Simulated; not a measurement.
# Be8SiO8: nudged elastic band (part 3 of 3)

Continued. System: Be8SiO8 (defect cell, 17 atoms in the cell). Method: DFT LDA, scalar-relativistic, plane waves, PAW, PAW set soft_1, no spin polarisation; cutoff 420 eV, 3×3×3 k-mesh, Fermi–Dirac smearing of 0.05 eV. The structure derives from a Materials Project entry. The run did not end well. It belongs to a series of runs on one base structure; here: band between the two ends.

Geometry of the input (Å; fractional positions):
```
0.0000  3.7975  3.7975
3.7975  0.0000  3.7975
3.7975  3.7975  0.0000
Be 0.0356  0.0172  -0.0269
O  0.1702  0.1466  0.0469
Be -0.2041  -0.2439  0.7247
O  0.1779  0.1489  0.6362
Be 0.0078  0.4706  0.0868
O  0.1671  0.6615  0.0791
Be 0.0173  0.4760  0.4350
O  0.1396  0.6542  0.5902
Be 0.5121  0.0109  0.0355
O  0.6771  0.1548  0.0889
Be 0.5029  -0.0036  0.4343
O  0.6907  0.0985  0.6269
Be 0.5171  0.5030  -0.0109
O  0.6618  0.6344  0.0816
Be 0.4882  0.6255  0.4400
O  0.6625  0.6389  0.6195
Si 0.0787  0.0670  0.4304
```

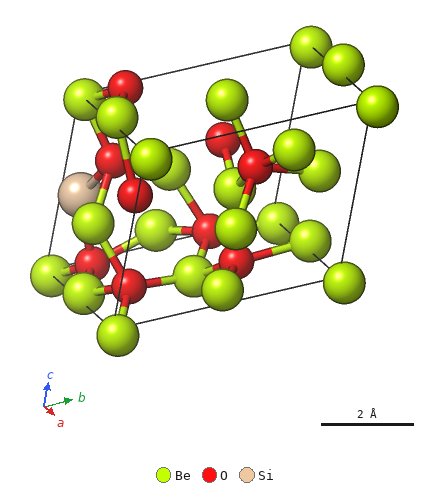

Figure 1. The structure as given in the input (ball-and-stick view of the cell of the calculation, seen slightly off an axis). An atom can appear more than once, as a periodic image.

The last band as extended XYZ (Å, eV, eV/Å):
```
17
Lattice="0.0000 3.7975 3.7975 3.7975 0.0000 3.7975 3.7975 3.7975 0.0000" Properties=species:S:1:pos:R:3:forces:R:3 image=0 energy=-5769.80915
Be   -0.0366    0.0332    0.2006    0.0213  -0.0061  -0.0023
O     0.7351    0.8244    1.2031    0.0024  -0.0278  -0.0059
Be    1.8255    1.9768   -1.7014   -0.0001   0.0092   0.0055
O     2.9813    3.0915    1.2412    0.0190  -0.0009  -0.0175
Be    2.1170    0.3595    1.8171   -0.0019  -0.0104   0.0045
O     2.8124    0.9350    3.1465    0.0067   0.0004  -0.0050
Be    3.4597    1.7179    1.8735    0.0088   0.0007   0.0018
O     4.7255    2.7713    3.0144    0.0124  -0.0097  -0.0052
Be    0.1762    2.0793    1.9861   -0.0045   0.0068   0.0037
O     0.9255    2.9090    3.1590    0.0015   0.0123   0.0197
Be    1.6358    3.5593    1.8964   -0.0084   0.0058   0.0068
O     2.7548    5.0035    2.9970   -0.0137   0.0211  -0.0001
Be    1.8686    1.9222    3.8736   -0.0092   0.0160  -0.0028
O     2.7193    2.8232    4.9224   -0.0099  -0.0087  -0.0047
Be    4.0466    3.5251    4.2296    0.0016  -0.0024  -0.0147
O     4.7787    4.8682    4.9418   -0.0002   0.0061   0.0135
Si    1.8888    1.9333    0.5535   -0.0259  -0.0124   0.0027
17
Lattice="0.0000 3.7975 3.7975 3.7975 0.0000 3.7975 3.7975 3.7975 0.0000" Properties=species:S:1:pos:R:3:forces:R:3 image=1 energy=-5769.16758
Be    0.0071    0.0389    0.1497   -0.0857  -0.0752   0.1443
O     0.7657    0.7783    1.1905   -0.0169  -0.0360  -0.0413
Be    1.8439    1.9250   -1.5484    0.0298  -0.0075  -1.5968
O     2.9700    3.1435    1.1671    0.0517  -0.3772   0.0351
Be    2.0427    0.2448    1.9883    0.5114   0.5704  -0.1545
O     2.9092    1.0182    3.1675   -0.3434  -0.2581   0.1893
Be    3.5685    1.8249    1.9202   -0.6742  -0.4464   0.1504
O     4.7119    2.9230    2.8853    0.3931  -0.3916   0.5755
Be    0.1800    2.0507    1.9162    0.6662   0.5675  -0.2820
O     0.9113    2.8585    3.1218    0.0889   0.0860   0.3337
Be    1.6089    3.5592    1.8452   -0.1239  -0.4509  -0.1205
O     2.7488    4.8407    3.0488   -0.2871   0.5251   0.4621
Be    1.8934    1.9220    3.9051   -0.0579   0.1832   0.1671
O     2.7340    2.7876    4.9863   -0.1286  -0.0079   0.1607
Be    3.8748    3.6923    4.0874    0.1991  -0.1387   0.2813
O     4.7950    4.8636    4.9408    0.1586   0.1750   0.4424
Si    1.9606    1.8617    0.7058   -0.3813   0.0825  -0.7468
17
Lattice="0.0000 3.7975 3.7975 3.7975 0.0000 3.7975 3.7975 3.7975 0.0000" Properties=species:S:1:pos:R:3:forces:R:3 image=2 energy=-5767.21673
Be    0.0270    0.0542    0.1220   -0.0019  -0.1048   0.2129
O     0.7858    0.7875    1.2117    0.0349  -0.1980  -0.1128
Be    1.8333    1.9412   -1.1992    0.1796   0.2338  -1.9919
O     2.9955    3.1590    1.1656    0.4433  -0.4939  -0.0287
Be    2.0088    0.1424    1.9866    0.4153   0.6819   0.2554
O     2.9383    1.0300    3.1331   -0.5535  -0.4900  -0.1069
Be    3.7022    1.8631    1.9197   -0.9150  -0.1430   0.2406
O     4.6226    2.9681    2.8280   -0.1282   0.3475  -0.0348
Be    0.0624    1.9447    1.9777    0.5845   0.1769   0.0061
O     0.9105    2.8432    3.0641    0.0851   0.1312   0.5655
Be    1.7033    3.6929    1.9090    0.3287  -0.4890  -0.0072
O     2.8225    4.6888    2.8926    0.2402  -0.0321  -0.0846
Be    1.9175    1.9098    3.9133   -0.0943   0.1818   0.3154
O     2.7688    2.7864    4.9733   -0.0917  -0.1369   0.3308
Be    3.7507    3.8218    3.9836   -0.0199   0.0311   0.2664
O     4.7894    4.8214    4.8705    0.2450   0.2268   0.7813
Si    1.9991    1.8787    0.8491   -0.7521   0.0764  -0.6074
17
Lattice="0.0000 3.7975 3.7975 3.7975 0.0000 3.7975 3.7975 3.7975 0.0000" Properties=species:S:1:pos:R:3:forces:R:3 image=3 energy=-5766.54809
Be    0.0243    0.0636    0.1168    0.1365  -0.0960   0.4964
O     0.7826    0.8702    1.2582   -0.0334  -0.4176   0.4410
Be    1.7354    1.9386   -0.7553    0.3445   0.4231  -0.1731
O     2.9521    3.1929    1.1862    0.7062   0.0761   0.5170
Be    1.9697    0.0386    1.9598    0.2053   0.1358   0.6337
O     2.9816    1.0358    3.1156   -0.4259  -0.7656   0.1076
Be    3.8665    1.8316    1.9369   -1.0389  -0.0732   0.0993
O     4.6036    2.9828    2.7664   -0.2742   0.4923  -0.8704
Be   -0.0921    1.8810    2.0179    0.3148   0.2134  -0.2029
O     0.9306    2.8248    2.9248    0.2255   0.2482   0.1834
Be    1.7867    3.8618    1.9683    0.6217  -0.2589  -0.3396
O     2.8051    4.6820    2.7968   -0.2114   0.2240  -0.1067
Be    1.9432    1.8942    3.8886    0.0306   0.0794   0.2537
O     2.8129    2.8047    4.8813    0.1395   0.0221  -0.1503
Be    3.6972    3.8579    3.9180    0.0491   0.0388   0.1534
O     4.7983    4.7597    4.7557    0.1508   0.0112   0.5059
Si    2.1519    1.8132    0.9879   -0.9407  -0.3529  -1.5485
17
Lattice="0.0000 3.7975 3.7975 3.7975 0.0000 3.7975 3.7975 3.7975 0.0000" Properties=species:S:1:pos:R:3:forces:R:3 image=4 energy=-5766.04201
Be    0.0119    0.0722    0.0287    0.3217   0.3855  -0.5314
O     0.7850    0.9740    1.0822    0.2100   0.3773  -0.3065
Be    1.5837    1.6746   -0.4580   -0.3648  -0.8426   0.4039
O     2.8191    3.2865    1.0754   -0.0176   0.4354  -0.1500
Be    1.8370   -0.0763    1.9099    0.1199  -0.3032   0.2316
O     2.9954    1.1361    3.0411   -1.8641  -0.3636  -0.5220
Be    4.2042    1.7277    2.0542   -0.1934  -0.8710   0.7396
O     4.7167    2.9970    2.8683    0.0137  -0.4354   0.0855
Be   -0.1335    1.9033    2.0079    0.1925   0.0130  -0.1667
O     0.9108    2.7975    2.8755    0.3816  -0.2151  -0.2964
Be    1.7101    4.0065    2.0398    0.0275   0.5290   0.0372
O     2.8646    4.7063    2.8462    0.3549   0.4918   0.1375
Be    1.9170    1.8992    3.8359   -0.2553   0.3136   0.3697
O     2.7734    2.8136    4.8466    0.3212   0.2360  -0.2153
Be    3.7005    3.8686    3.8990    0.2445   0.1282  -0.1634
O     4.8010    4.7529    4.6126   -0.1263  -0.0291   0.1655
Si    2.3646    1.7941    1.2820    0.6341   0.1500   0.1811
17
Lattice="0.0000 3.7975 3.7975 3.7975 0.0000 3.7975 3.7975 3.7975 0.0000" Properties=species:S:1:pos:R:3:forces:R:3 image=5 energy=-5765.84260
Be   -0.0530    0.0300    0.0630   -0.2614  -0.1327  -0.0549
O     0.6979    0.9590    1.0135   -0.1344   0.0128  -0.4007
Be    1.6249    1.7166   -0.2467   -0.3569  -0.2262   0.6939
O     2.7242    3.1890    1.0402   -0.3602  -0.4119   0.1487
Be    1.7235   -0.0576    1.8409   -0.5141  -0.3868  -0.4232
O     3.3875    1.2197    2.9759    0.4939   0.5250  -0.0392
Be    4.3652    1.8361    1.9690    0.2481  -0.0183   0.1019
O     4.7812    3.0013    2.9121    0.3659  -0.1540   0.1125
Be   -0.1454    1.9110    1.9748   -0.0379  -0.0277  -0.2508
O     0.7875    2.8823    2.9189   -0.1678   0.3988  -0.2303
Be    1.7262    3.9081    1.9901    0.3483   0.0114  -0.3755
O     2.7667    4.7276    2.8261   -0.1146   0.3245   0.0988
Be    1.8992    1.8854    3.7249   -0.1070   0.0358  -0.0403
O     2.7309    2.8076    4.8019    0.1026   0.0531  -0.4705
Be    3.6524    3.9020    3.9233   -0.1516   0.4224   0.0812
O     4.8502    4.7372    4.6243    0.2128  -0.0025   0.1948
Si    2.4545    1.6786    1.6181    0.4343  -0.4237   0.8537
17
Lattice="0.0000 3.7975 3.7975 3.7975 0.0000 3.7975 3.7975 3.7975 0.0000" Properties=species:S:1:pos:R:3:forces:R:3 image=6 energy=-5767.06753
Be   -0.0929    0.0330    0.0823   -0.2671  -0.0498   0.0039
O     0.6568    0.9677    1.0746   -0.0563  -0.0773   0.3021
Be    1.6392    1.7817   -0.0690   -0.3334   0.0945   0.6878
O     2.6575    3.0879    0.9813   -0.1738  -0.5708  -0.1106
Be    1.7151   -0.0059    1.7765   -0.0541  -0.0964  -0.6889
O     3.7773    1.1568    2.8693    1.4039   0.2188  -0.3838
Be    4.6140    1.8932    1.9222    0.7424   0.1921  -0.0113
O     4.8103    3.0576    2.8983    0.4005   0.2749   0.0078
Be   -0.2012    1.9074    1.9854   -0.2639  -0.0498  -0.1874
O     0.6775    2.8511    2.9423   -0.5528  -0.0525  -0.1182
Be    1.6782    3.8291    1.9869    0.1254  -0.2936  -0.1491
O     2.6552    4.7394    2.8413   -0.3694   0.2053   0.1316
Be    1.7895    1.9594    3.6892   -0.5716   0.4402  -0.0292
O     2.6854    2.7762    4.7655   -0.0098  -0.1132  -0.5108
Be    3.6115    3.9035    3.9140   -0.4686   0.2063  -0.0157
O     4.8310    4.7338    4.5772   -0.0112   0.0433  -0.0053
Si    2.5810    1.6625    1.8564    0.4598  -0.3717   1.0773
17
Lattice="0.0000 3.7975 3.7975 3.7975 0.0000 3.7975 3.7975 3.7975 0.0000" Properties=species:S:1:pos:R:3:forces:R:3 image=7 energy=-5768.36631
Be   -0.1131    0.0188    0.0707   -0.2138  -0.0209  -0.0356
O     0.6030    0.9704    1.0951   -0.2055  -0.0527   0.0303
Be    1.6201    1.8457    0.0756   -0.2062   0.0249   0.3405
O     2.5887    2.9907    0.9043   -0.2106  -0.3283  -0.1003
Be    1.7108    0.1195    1.7830   -0.0554   0.2140  -0.2968
O     4.0305    1.0662    2.7822    0.7564  -0.0692  -0.1163
Be    4.9496    1.8933    1.9306    1.0546  -0.0446   0.0809
O     4.7798    3.1051    2.8735   -0.0075   0.2488  -0.0148
Be   -0.2390    1.8856    2.0109   -0.2145  -0.0260  -0.1880
O     0.6235    2.7792    2.9339   -0.3447  -0.2180  -0.0921
Be    1.5982    3.7710    1.9886   -0.1421  -0.3003   0.0968
O     2.5780    4.7613    2.8677   -0.1925   0.1526   0.0353
Be    1.7427    2.0330    3.7046   -0.2441   0.2223  -0.0401
O     2.6159    2.8020    4.8321   -0.2704  -0.0476  -0.0706
Be    3.5805    3.8059    3.7957    0.1132   0.2940  -0.0285
O     4.7708    4.7511    4.5162   -0.0525   0.0901  -0.0900
Si    2.7573    1.7357    2.0521    0.4356  -0.1392   0.4893
17
Lattice="0.0000 3.7975 3.7975 3.7975 0.0000 3.7975 3.7975 3.7975 0.0000" Properties=species:S:1:pos:R:3:forces:R:3 image=8 energy=-5768.64288
Be   -0.1360   -0.0316    0.0536   -0.0050  -0.0058  -0.0004
O     0.5853    0.9309    1.1036   -0.0092   0.0057   0.0093
Be    1.5514    1.8450    0.1215   -0.0038   0.0078   0.0002
O     2.5640    2.9145    0.8834    0.0042   0.0111   0.0011
Be    1.7023    0.2358    1.9057    0.0025  -0.0006   0.0109
O     4.1462    1.0263    2.7759   -0.0114   0.0054  -0.0007
Be    5.2389    1.9305    1.9546    0.0209  -0.0033   0.0050
O     4.7858    3.1181    2.9115    0.0004   0.0211   0.0051
Be   -0.2297    1.8578    2.0103    0.0043  -0.0058  -0.0110
O     0.6246    2.7313    2.8931   -0.0125   0.0132  -0.0063
Be    1.4571    3.7928    1.9385    0.0035  -0.0096  -0.0052
O     2.5762    4.7979    2.8853   -0.0098   0.0013  -0.0105
Be    1.7305    2.0886    3.7179    0.0047  -0.0087   0.0029
O     2.5880    2.8899    4.9261    0.0019  -0.0096   0.0020
Be    3.3726    3.5509    3.5634    0.0096  -0.0096  -0.0007
O     4.8494    4.8211    4.5421    0.0027   0.0019  -0.0080
Si    2.9025    1.8350    2.1537   -0.0029  -0.0146   0.0064
```

What the run reported:

- outcome: not converged
- highest image above the start (band not converged): 3.967 eV
- highest image above the end: 2.800 eV
- hardware: 1 thread of Arm Neoverse V1, 24 GiB of memory available, shared host
- wall time: 16 min
- peak memory: 0.57 GiB

Diagnosis:

The run did not converge: “NEB band did not converge after 15 iterations: max|band force component| = 1.31e0 eV/Å (threshold 3.0e-2); raise `neb.max_iterations` in a new run, which can start from the last band evaluated (`neb.initial_path`, with `crystal.atoms` and `neb.final_atoms` set to its first and last images), add images, or start from endpoints closer to local minima …” Its last values aren't those of a finished run. Warnings of the run: the PAW datasets were made with another functional.
